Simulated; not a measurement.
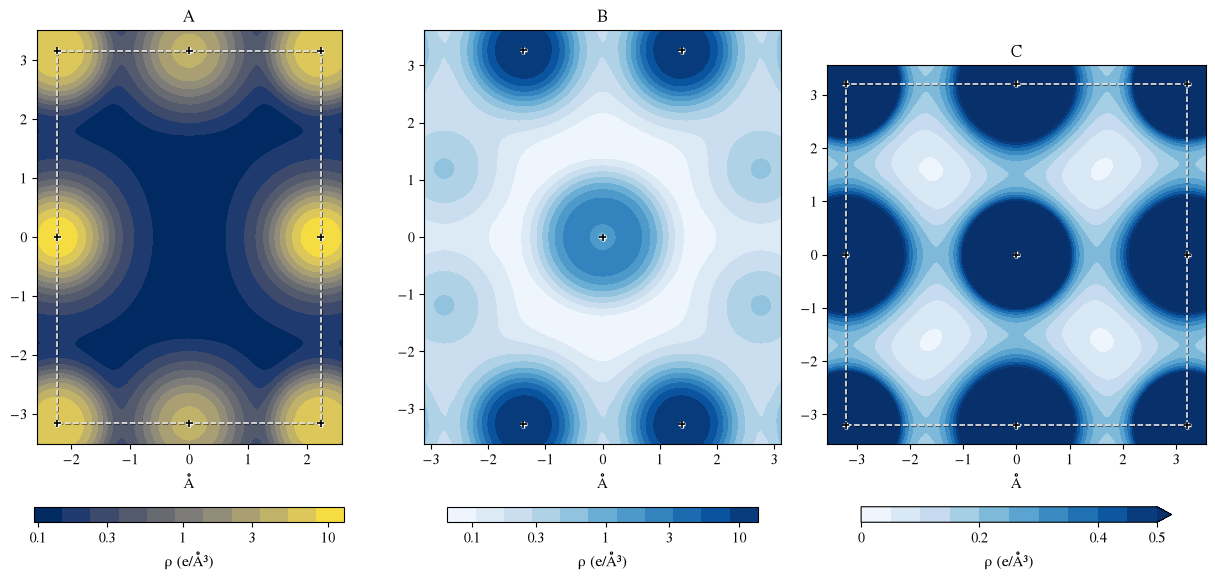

The valence pseudo-density of 3 systems, each on a plane through atoms (crosses mark nuclei in the plane).

Computed with an electronic-structure code, DFT r2SCAN, scalar-relativistic, plane waves, PAW.

System 1: Sc3InN, the (110) plane of the conventional cell. Space group Pm-3m; computed without spin polarisation.

```
CELL_PARAMETERS angstrom
4.46962 0.00000 0.00000
0.00000 4.46962 0.00000
0.00000 0.00000 4.46962
ATOMIC_POSITIONS crystal
Sc 0.50000 0.50000 0.00000
Sc 0.00000 0.50000 0.50000
Sc 0.50000 0.00000 0.50000
In 0.00000 0.00000 0.00000
N 0.50000 0.50000 0.50000
```

System 2: SnTe, the (100) plane of the conventional cell. Space group Fm-3m.

```
Sn Te
1.0
     6.41297    0.00000    0.00000
     0.00000    6.41297    0.00000
     0.00000    0.00000    6.41297
Sn Te
4 4
Direct
  0.00000 0.00000 0.00000
  0.50000 0.50000 0.00000
  0.50000 0.00000 0.50000
  0.00000 0.50000 0.50000
  0.50000 0.00000 0.00000
  0.00000 0.50000 0.00000
  0.00000 0.00000 0.50000
  0.50000 0.50000 0.50000
```

System 3: SrPd5, the (101̄) plane of the conventional cell. Space group P6/mmm; changed on purpose from its base cell (volume × 1.06, shape and atoms relaxed); computed pressure about −6 GPa in this cell.

### Match each panel to its system.

Panel A is system 1, Sc3InN: the plane holds Sc, In and N. Sc–N (2.23 Å): ρ at the midpoint is about 0.4 e/Å³. Panel B is system 3, SrPd5: the plane holds Sr and Pd. Pd–Pd (2.77 Å): ρ at the midpoint is about 0.29 e/Å³. Panel C is system 2, SnTe: the plane holds Sn and Te. Sn–Te (3.21 Å): the density is about 0.21 e/Å³ at the midpoint.

Wall-clock times: r2SCAN single point (2 runs, 2 to 5 atoms), 34 to 81 s each; r2SCAN fixed-volume relaxation (6 atoms), 2.7 min. They ran on one thread of Arm Neoverse V2. Launch command: `dft run input.yaml --threads 1 --pin off --max-ram 2560MiB --backend cpu --events-out ev --progress --plain --runs-dir out`. Each time covers all that its run computed. The hosts were shared with other jobs. The program was a development build.
